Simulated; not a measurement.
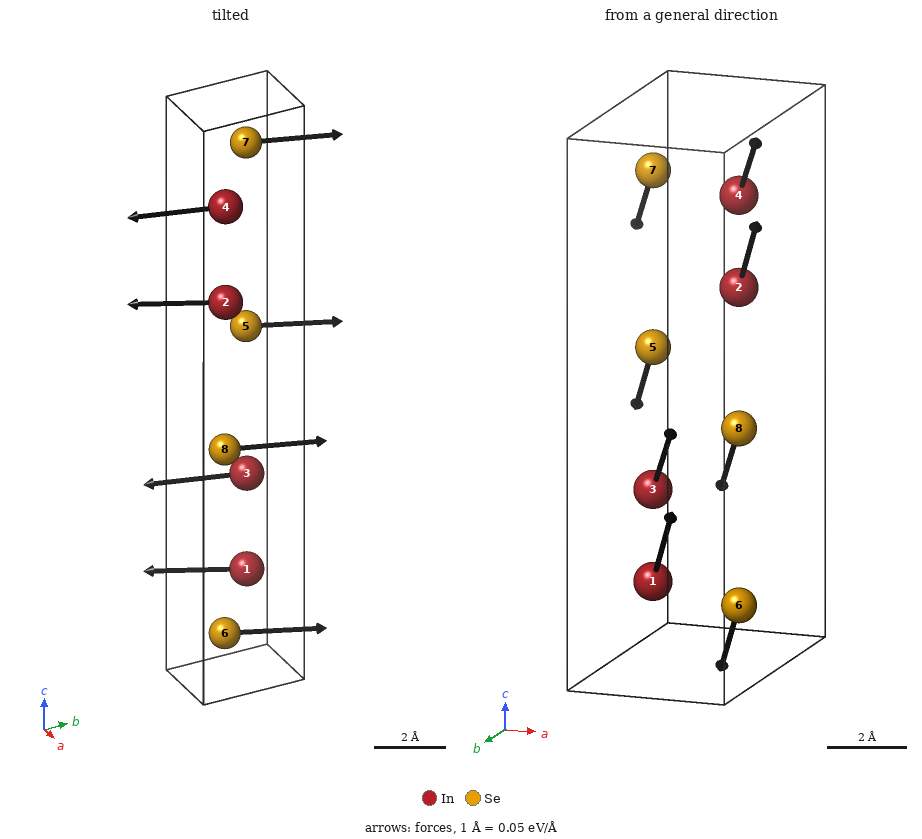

The figure gives a spheres-only picture of the atoms, viewed slightly off an axis and from a general direction. Atoms at the boundary of the simulation cell (the box) are drawn once for each face, edge or corner they touch. The arrows are the computed forces on the atoms.

System: InSe. Computational set-up: unnamed code, DFT PBE+D3(BJ), scalar-relativistic, plane waves, PAW, 420 eV cutoff, k-mesh 12×12×2, Gaussian smearing of 0.03 eV, no spin polarisation.

Q: Has this structure been optimised to equilibrium?

A: No. The atoms still feel forces of up to about 0.13 eV/Å, above a usual threshold of 0.01 to 0.03 eV/Å.

Q: How large is the mean force on each element?

A: Mean magnitudes: about In 0.13 eV/Å, Se 0.12 eV/Å.

Provenance: a structure as deposited in the Crystallography Open Database. The cell was then strained or its atoms displaced on purpose. It went into a calculation with the program.

The PBE+D3(BJ) single point behind this (8 atoms in its input) took 1.8 min of wall time on 2 threads of AMD EPYC 7R43 (Zen 3), with a peak memory of 1.2 GiB. The host was shared, so the time is rough. The program was a development build.
